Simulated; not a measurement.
## Electronic structure of Mg$_{7}$O$_{8}$ (cell with a defect) in real space

```yaml
crystal:
  lattice:
    - [0.00000, 4.25385, -4.25385]
    - [4.25385, 4.25385, 0.00000]
    - [4.25385, 0.00000, -4.25385]
  atoms:
    - { symbol: Mg, position: [0.00000, 0.00000, 0.50000] }
    - { symbol: Mg, position: [0.50000, 0.00000, 0.50000] }
    - { symbol: Mg, position: [0.50000, 0.50000, 0.50000] }
    - { symbol: Mg, position: [0.00000, 0.00000, 0.00000] }
    - { symbol: Mg, position: [0.00000, 0.50000, 0.00000] }
    - { symbol: Mg, position: [0.50000, 0.00000, 0.00000] }
    - { symbol: Mg, position: [0.50000, 0.50000, 0.00000] }
    - { symbol: O, position: [0.26018, 0.76018, 0.23982] }
    - { symbol: O, position: [0.26018, 0.23982, 0.23982] }
    - { symbol: O, position: [0.73982, 0.76018, 0.23982] }
    - { symbol: O, position: [0.75000, 0.25000, 0.25000] }
    - { symbol: O, position: [0.25000, 0.75000, 0.75000] }
    - { symbol: O, position: [0.26018, 0.23982, 0.76018] }
    - { symbol: O, position: [0.73982, 0.76018, 0.76018] }
    - { symbol: O, position: [0.73982, 0.23982, 0.76018] }
```

All numbers below come from an electronic-structure code, DFT PBE, scalar-relativistic, plane waves, PAW.

In a PAW calculation such maps are meaningful between the atoms, not at the nuclei.

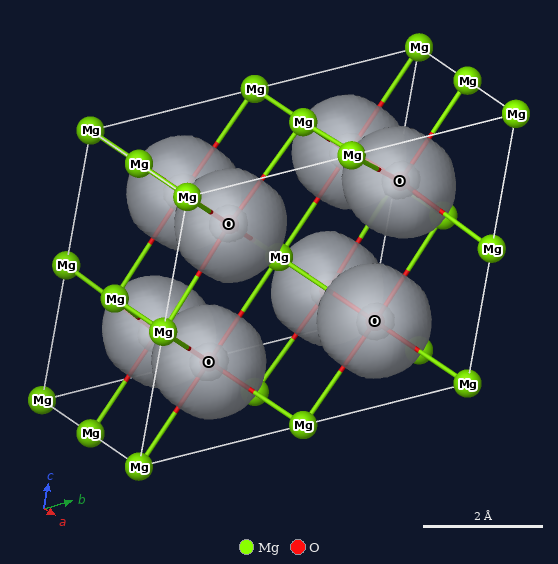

Figure 1. Isosurface of the electron localisation function at 0.65 (grey), seen slightly off an axis. Only the valence region is drawn (cores and ρ < 0.01 e/Å³ removed). Sticks mark near contacts.

### What do the ELF domains correspond to?

The ELF exceeds this value in eight regions wrapped around O (the valence shell of each), counted in one cell of 15 atoms. Regions shared between cells count once. Profiles from the grid: Mg–O (2.04 Å): the ELF peaks at about 0.80 in the valence shell of O, 0.6 Å from its nucleus, and is about 0.30 at the midpoint. Mg–O (2.13 Å): the ELF peaks at about 0.85 in the valence shell of O, 0.6 Å from its nucleus, and is about 0.30 at the midpoint.

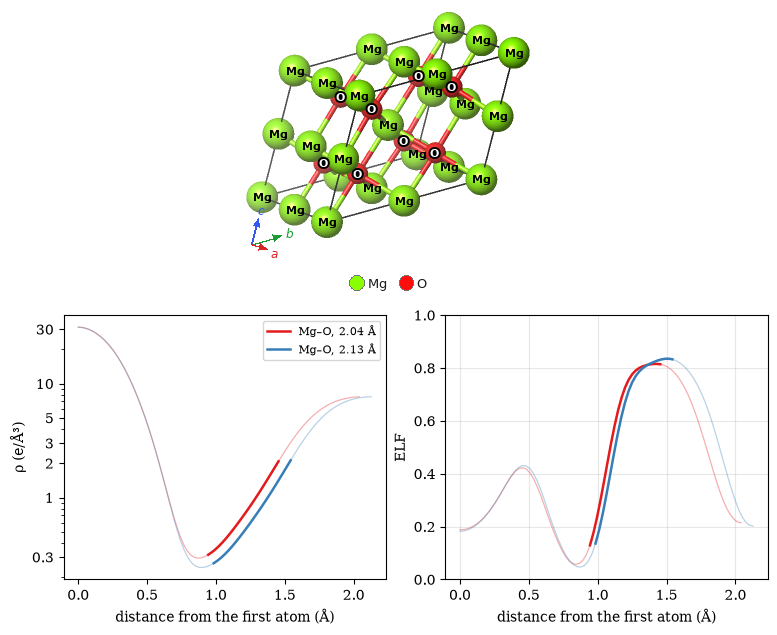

Figure 2. Valence charge density (pseudo) and ELF along straight lines between neighbouring atoms. Thin, pale parts lie inside the atomic spheres. The structure is drawn too.

### What can be read from the curves?

Mg–O (2.04 Å): the density is about 0.37 e/Å³ at the midpoint; the ELF peaks at about 0.80 in the valence shell of O, 0.6 Å from its nucleus, and is about 0.30 at the midpoint.
Mg–O (2.13 Å): ρ is about 0.32 e/Å³ halfway; the ELF peaks at about 0.85 in the valence shell of O, 0.6 Å from its nucleus, and is about 0.30 at the midpoint.

### Does the calculation give a band gap?

It has no gap at the Fermi level in this calculation.

Cost: the PBE relaxation behind this (15 atoms in its input) took 6.7 s of wall time on 4 threads of Arm Neoverse V2, with a peak memory of 0.58 GiB. Command: `dft run input.yaml --threads 4 --pin off --max-ram 9216MiB --backend cpu --events-out ev --progress --plain --runs-dir out`. The host was shared, so the time is rough. The program was a development build.
